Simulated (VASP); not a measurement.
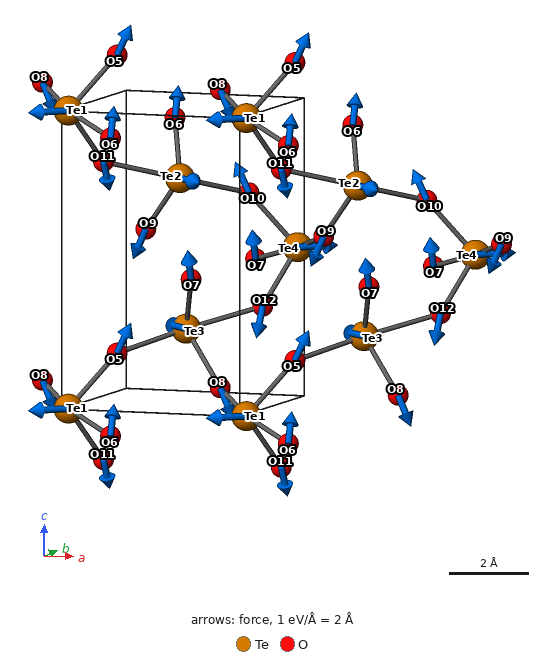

Starting geometry of crystalline TeO2 (set up in P4_32_12) with the computed forces as blue arrows. Style: ball-and-stick. Shown: the cell of the calculation, repeated 2 × 1 × 1 with one cell outlined, slightly off an axis.

The run lets cell and atoms move.

All numbers below come from VASP 6.6.1, Kohn-Sham DFT of a periodic cell, PBEsol, VASP PAW PBE potentials, recommended.

Input file:
```
ALGO = Fast
EDIFF = 1E-7
EDIFFG = -0.005
ENCUT = 600
GGA = PS
IBRION = 2
ISIF = 3
ISMEAR = 0
LASPH = True
LCHARG = False
LREAL = False
LWAVE = False
NELM = 100
NSW = 90
PREC = Accurate
SIGMA = 0.02
```

Command:
```bash
cat potpaw_PBE.64/Te/POTCAR potpaw_PBE.64/O/POTCAR > POTCAR
mpirun -np 1 vasp_std > vasp.out
```

**What follows when this structure is relaxed?**

It isn't relaxed: the largest force vector, on Te atoms, is 0.57 eV/Å. The final displacements follow the starting forces only in part (cosine between the two patterns 0.62). After 33 geometry steps the energy has fallen by 9.6 meV per atom. Largest force component: 0.41 eV/Å at the start, 0.0032 eV/Å at the end. Pressure: 1.76 GPa at the start and 0.01 GPa at the end. The largest moves relative to the cell, 0.086 Å, are those of 8 atoms (O5, O6, O7, O8 and others). O10 goes roughly along [1 0 1]. Largest moves by element: O 0.086 Å, Te 0.068 Å. The volume changes by −3.2 %, with a = b 4.826 → 4.816 Å (−0.2 %), c 7.654 → 7.436 Å (−2.9 %). Near-neighbour distances that change, for instance: Te1–O11 1.885 → 1.919 Å, Te1–O6 2.121 → 2.131 Å. The space group stays P4_32_12 (No. 96). At step 1 the optimiser overshot: the energy rose above the start, and later steps came back. It ran on 1 thread of AMD EPYC 9R14 (Zen 4) (shared host).

The PBEsol cell relaxation behind this (12 atoms in its input) took 40 min (wall time) on one MPI rank of AMD EPYC 9R14 (Zen 4). The machine was shared with other jobs, which can slow a run.
